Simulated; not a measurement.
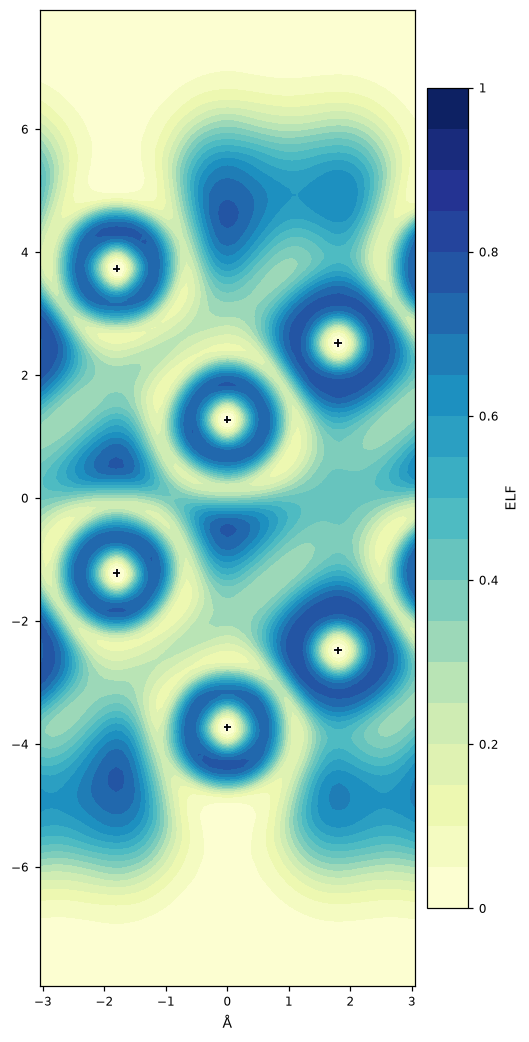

The ELF on a plane through atoms (crosses mark nuclei in the plane).

These are results of DFT PBE, scalar-relativistic, plane waves, PAW, not measurements.

Candidates:
A. AlIr, a = 2.82 Å, b = 2.82 Å, c = 12.95 Å, α = 90.00°, β = 90.00°, γ = 120.00°. Space group P-3m1; computed without spin polarisation.
B. Ti (slab), a = 5.88 Å, b = 5.88 Å, c = 23.98 Å, α = 90.00°, β = 90.00°, γ = 120.00°. Relaxed with some atoms held in place (force components of up to 0.6 eV/Å remain on those); computed without spin polarisation.
C. Ta2C (slab), a = 3.12 Å, b = 3.12 Å, c = 24.47 Å, α = 90.00°, β = 90.00°, γ = 120.00°. Relaxed with some atoms held in place (force components of up to 0.7 eV/Å remain on those).

### Which system is this?

Candidate C: Ta2C on the (110) plane of the calculation cell, a cut from vacuum to vacuum, which holds Ta and C. Ta–C (2.20 Å): the ELF peaks at about 0.75 in the valence shell of C, 0.7 Å from its nucleus, and is about 0.25 at the midpoint. Ta–Ta (3.05 Å): the ELF is about 0.25 at the midpoint (no localised pair shows between them).

Wall time of the runs: PBE relaxation (2 runs, 6 to 16 atoms), 23 to 81 s each on 1 to 4 threads; PBE cell relaxation (6 atoms), 62 s on 2 threads. They ran on various Arm Neoverse and Intel Xeon processors. This isn't a like-for-like benchmark. The hosts were shared, so the times are rough. The program was a development build.
